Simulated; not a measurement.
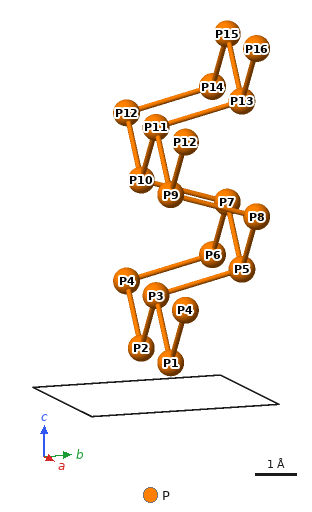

This is the input geometry for a constrained relaxation of a slab of composition P (cut from the Cmce phase). Style: ball-and-stick. Shown: the cell of the calculation, outlined in the plane, without the vacuum (origin shifted), slightly off an axis.

Case: clean slab, lower half held. The slab is the (0 0 1) face of P. 8 atoms are held fixed.

Theory: DFT PBE+D3(BJ), scalar-relativistic, plane waves, PAW.

The input:
```yaml
crystal:
  lattice:
    - [6.6450485288, 0.0, 0.0]
    - [-1.6612621322, 5.0957603588, 0.0]
    - [0.0, 0.0, 24.7345065664]
  atoms:
    - { symbol: P, position: [0.4468098297, 0.7872393188, 0.3436494671] }
    - { symbol: P, position: [0.9468098297, 0.7872393188, 0.3436494671] }
    - { symbol: P, position: [0.1968098297, 0.7872393188, 0.4036552319] }
    - { symbol: P, position: [0.6968098297, 0.7872393188, 0.4036552319] }
    - { symbol: P, position: [0.3031901703, 0.2127606812, 0.4278812341] }
    - { symbol: P, position: [0.8031901703, 0.2127606812, 0.4278812341] }
    - { symbol: P, position: [0.0531901703, 0.2127606812, 0.4878869989] }
    - { symbol: P, position: [0.5531901703, 0.2127606812, 0.4878869989] }
    - { symbol: P, position: [0.4468098297, 0.7872393188, 0.5121130011] }
    - { symbol: P, position: [0.9468098297, 0.7872393188, 0.5121130011] }
    - { symbol: P, position: [0.1968098297, 0.7872393188, 0.5721187659] }
    - { symbol: P, position: [0.6968098297, 0.7872393188, 0.5721187659] }
    - { symbol: P, position: [0.3031901703, 0.2127606812, 0.5963447681] }
    - { symbol: P, position: [0.8031901703, 0.2127606812, 0.5963447681] }
    - { symbol: P, position: [0.0531901703, 0.2127606812, 0.6563505329] }
    - { symbol: P, position: [0.5531901703, 0.2127606812, 0.6563505329] }
basis:
  ecutwfc: 420
kpoints:
  mp_grid: { grid: [5, 6, 1] }
hamiltonian:
  xc: pbe
  dispersion: d3bj
scf:
  occupations: { method: gaussian, width: 0.1 }
output:
  forces: true
  eigenvalues: true
  write_density: true
  write_potential: true
  elf: true
  volumetric_format: npy
relax:
  adjacent_minimum: "off"
  f_tol: 0.03
  max_steps: 70
  constraints: [{ sites: [0, 1, 2, 3, 4, 5, 6, 7] }]
efield:
  axis: 3
  dipole_correction: true
  ramp_width: 0.04
```

Command:
```bash
dft run input.yaml --threads 2 --pin off --max-ram 5120MiB --backend cpu --events-out ev --progress --plain --runs-dir out
```

> Where does the constrained relaxation end?

The largest moves, 0.53 Å, are those of P11 and P12. P11 goes at 46° to the normal (−c side). The cell doesn't change. Some distances before and after: P13–P15 2.228 → 2.160 Å, P10–P11 2.228 → 2.233 Å. Among the angles between lasting bonds that change: P11–P13–P15 100.2° → 109.4°, P5–P8–P9 100.2° → 94.3°, P9–P11–P13 100.2° → 95.4°. Over 6 accepted moves (7 points after the start) the energy falls by 0.272 eV per cell of the calculation. The largest force component left free by the constraints goes from 1 to 0.019 eV/Å. 1 step only repeated the SCF at the same geometry. The run took 2 min on 2 threads of AMD EPYC 9R45 96-Core Processor (Zen 5), on a shared host, peak memory 1.4 GiB.

After the run, drawn alike:

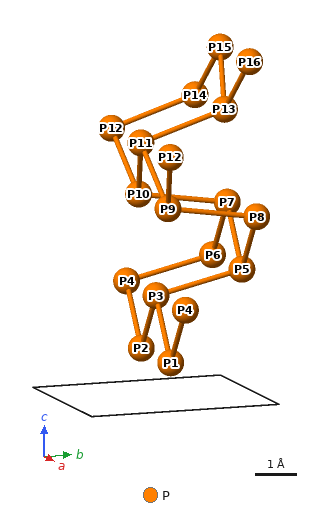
